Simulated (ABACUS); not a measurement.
## Energy of I along an even scaling of the cell

System: I (Cmce, 4 atoms in the cell).
Method: Kohn-Sham DFT of a periodic cell, PBEsol, PseudoDojo NC SR 0.4.1 PBEsol standard, no spin polarisation (ABACUS 3.10.1).

The 7 runs differ only in the geometry, by an even scaling of the cell at fixed fractional positions. The structure derives from an entry of the Crystallography Open Database.

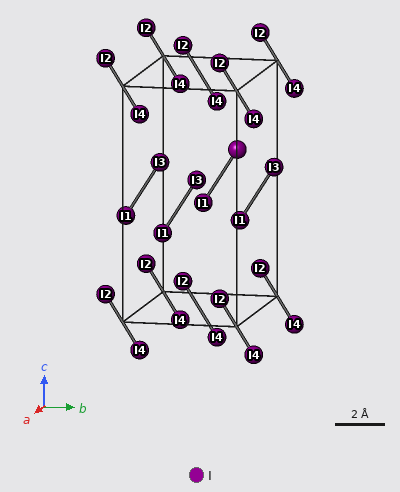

Figure 1. The structure of run 4 (ball-and-stick view of the cell 2 times as large as that of the calculation, set on its symmetry axes, seen slightly off an axis; atoms are numbered from 1 in the order of the input). An atom can appear more than once, as a periodic image.

### Input file of run 4
```
INPUT_PARAMETERS
suffix              I
calculation         scf
basis_type          pw
pseudo_dir          ./
symmetry            1
dft_functional      pbesol
ecutwfc             71
pseudo_rcut         7
nspin               1
nbands              18
ks_solver           dav
smearing_method     fd
smearing_sigma      0.00367493
scf_thr             1e-08
scf_nmax            100
mixing_type         broyden
mixing_beta         0.7
cal_force           1
cal_stress          1
kpar                4
```

### File STRU of run 4
```
ATOMIC_SPECIES
I 126.9045 I.upf

LATTICE_CONSTANT
1.8897261246

LATTICE_VECTORS
3.6350350000 -2.3950200000 0.0000000000
3.6350350000 2.3950200000 0.0000000000
0.0000000000 0.0000000000 9.7934400000

ATOMIC_POSITIONS
Direct

I
0.0
4
0.6493000000 0.3507000000 0.3844000000 1 1 1
0.1493000000 0.8507000000 0.1156000000 1 1 1
0.3507000000 0.6493000000 0.6156000000 1 1 1
0.8507000000 0.1493000000 0.8844000000 1 1 1
```

### File KPT of run 4
```
K_POINTS
0
Gamma
7 7 3 0 0 0
```

Command:
```bash
OMP_NUM_THREADS=1 mpirun -np 4 abacus > log
```

Run 2 differs from it as follows:
```diff
-3.6350350000 -2.3950200000 0.0000000000
-3.6350350000 2.3950200000 0.0000000000
-0.0000000000 0.0000000000 9.7934400000
+3.5859068830 -2.3626508969 0.0000000000
+3.5859068830 2.3626508969 0.0000000000
+0.0000000000 0.0000000000 9.6610799909
```

### Results, with one run withheld

| run | volume per atom (Å³) | free energy per atom, from the lowest run given (meV) | pressure (GPa) | gap on the mesh (eV) |
| --- | --- | --- | --- | --- |
| 1 | 40.073 | 16.36 | 1.99 | 1.37 |
| 2 | 40.926 | ? | ? | ? |
| 3 | 41.778 | 2.28 | 0.70 | 1.29 |
| 4 | 42.631 | 0.00 | 0.16 | 1.25 |
| 5 | 43.483 | 0.41 | −0.32 | 1.20 |
| 6 | 44.336 | 3.21 | −0.74 | 1.16 |
| 7 | 45.189 | 8.11 | −1.11 | 1.12 |

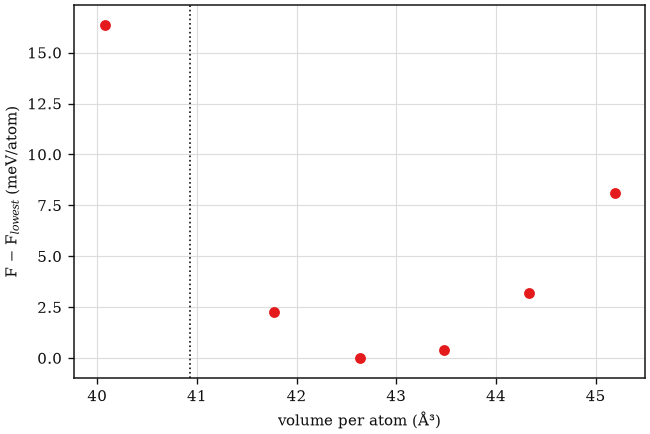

Figure 2. Free energy per atom of the runs given; the dotted line marks run 2.

What should run 2 give?

A cubic polynomial in V^(−2/3) (the Birch–Murnaghan form), fitted to the 6 runs given, misses them by under 0.01 meV per atom. With x = V^(−2/3) − 0.08165 Å⁻², it reads F = −0.14015 + 150.35 x + 1.1068e+06 x² + 7.8936e+06 x³ (meV per atom). At run 2 it gives 7.60 meV per atom, and the run itself gives 7.60. The slope of the fit gives a pressure −dF/dV of 1.31 GPa there, and the run prints 1.30 GPa. The fit has its minimum at 42.915 Å³ per atom, where V d²F/dV² gives 24.4 GPa. Cell shape and fractional positions are held, so this is the stiffness under even scaling; the relaxed bulk modulus wasn't computed and can be far lower in a crystal of layers, chains or molecules like this one. The gap on the mesh goes, without turning, from 1.37 eV in run 1 to 1.12 eV in run 7; run 2 has 1.33 eV. These are gaps of this functional on this mesh, which can miss the band edges; they aren't the measured gap.

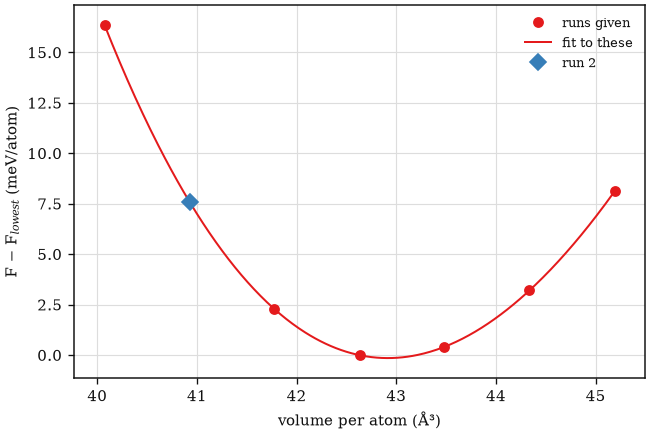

Figure 3. The fit and the withheld run.

### Some lines of the output (run 2)
```
[...]
                          Volume (Bohr^3) = 1104.72
                             Volume (A^3) = 163.702
 E_Fermi        0.2991867946         4.0706451731
 E_Fermi        0.2906879863         3.9550129541
 E_Fermi        0.2894452087         3.9381040970
 E_Fermi        0.2891781965         3.9344712091
 E_Fermi        0.2891226286         3.9337151703
 E_Fermi        0.2891211018         3.9336943962
 E_KS(sigma->0) -103.5886835742      -1409.3963449277
 E_Fermi        0.2891195793         3.9336736814
 final etot is -1409.3963451 eV
 EFERMI = 3.9336736814 eV
 TOTAL-PRESSURE: 13.020792 KBAR
 !FINAL_ETOT_IS -1409.3963451403303679 eV
```

Timing: 7 timed runs behind this (PBEsol equation of state; inputs of 4 atoms) needed 22 to 30 s of wall time each (median 24 s), on 4 MPI ranks of Intel Xeon 6975P-C (Granite Rapids). The hosts were shared with other jobs, which can slow a run.
